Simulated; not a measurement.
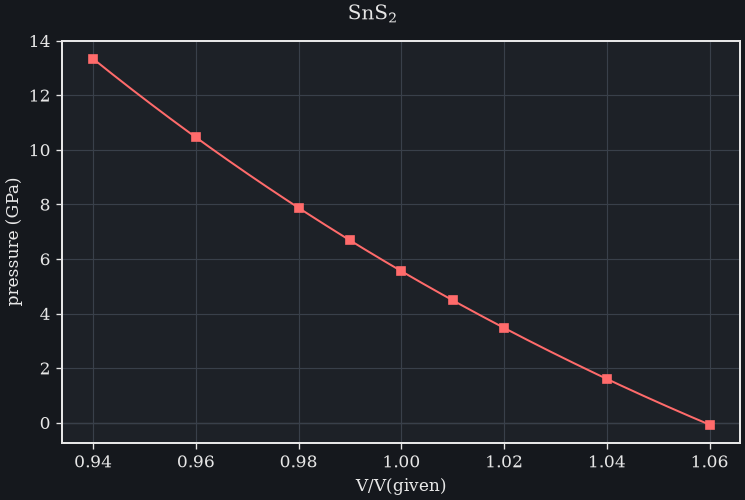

The plot gives the computed pressure against V/V(given) for SnS₂, space group P-3m1 (No. 164).

Starting cell:
```
Sn S
1.0
     3.59830    0.00000    0.00000
    -1.79915    3.11622    0.00000
     0.00000    0.00000    5.49400
Sn S
1 2
Direct
  0.00000 0.00000 0.00000
  0.66667 0.33333 0.26390
  0.33333 0.66667 0.73610
```

How it was computed, with an electronic-structure code: periodic Kohn-Sham DFT of a crystal at fixed atoms, scaled to the stated factor times the given cell; pressure positive in compression. Level: PBEsol.

| setting | value |
| --- | --- |
| method | all-electron PAW |
| relativity | scalar |
| k mesh | 10×10×6 |
| occupations | Fermi–Dirac |
| smearing width | 0.01 eV |
| nucleus | Gaussian |

V(given) is 20.53 Å³/atom.

From this curve and the settings, what does the calculation give for the largest field gradient Vzz at the same points?

The largest field gradient Vzz rises from −4.399 1e21 V/m² at V/V(given) 0.94 to −4.285 1e21 V/m² at 1.06.

```tsv
V/V(given)	largest field gradient Vzz (1e21 V/m²)
0.94	-4.399
0.96	-4.386
0.98	-4.371
0.99	-4.362
1.00	-4.352
1.01	-4.342
1.02	-4.332
1.04	-4.309
1.06	-4.285
```

Note: field gradient without spin-orbit coupling on heavy atoms; the atomic fractions, and in a volume scan the shape, are frozen while scaling, which makes layered, chain and framework solids too stiff.

Timing: 9 timed runs behind this (inputs of 3 atoms) needed 12 to 20 s of wall time each (median 13 s), on one thread of Arm Neoverse V2. Launch command: `dft run input.yaml --threads 1 --pin off --max-ram 6144MiB --backend cpu --events-out ev --progress --plain --runs-dir out`. The hosts were shared, and the program was a development build.
